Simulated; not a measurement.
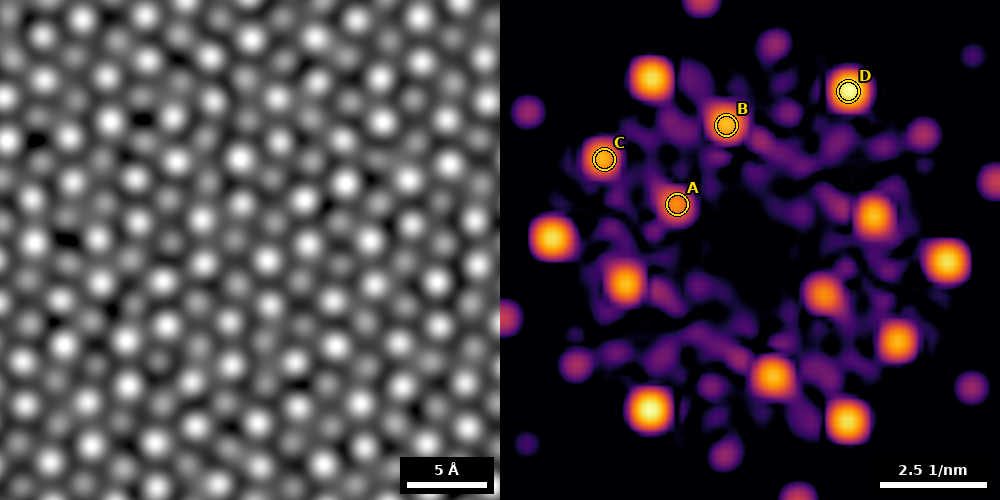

Dark-field STEM-like image of Mn3Sn (P6_3/mmc, No. 194) along [100]. The image is simulated as a sum over atoms of Z^1.7, blurred by a 1.27 Å probe (no channelling). The probe carries 15 % of its weight in a tail 2.5 times as wide. The display is stretched by a gamma of 0.65; percentages refer to the linear signal. The speckle of an amorphous layer was added. Structure: the input geometry of an electronic-structure calculation (not necessarily at equilibrium).

The right panel is the modulus of the image's Fourier transform on a logarithmic scale.

a = 5.670 Å, b = 5.670 Å, c = 4.530 Å, α = 90.00°, β = 90.00°, γ = 120.00°

### Index the marked spots and give their plane spacings (the zone axis points at the viewer; indices equivalent by symmetry, or all signs reversed, are as good).

A: (0 -1 0), d = 4.91 Å; B: (0 -1 1), d = 3.33 Å; C: (0 -2 0), d = 2.46 Å; D: (002), d = 2.27 Å. A and B enclose 47°, and every spot obeys the zone law hu + kv + lw = 0 for [100].

Run time: the calculation behind this (8 atoms in its input) took 5.6 s of wall time on 2 threads (processor not recorded). The program was a development build.
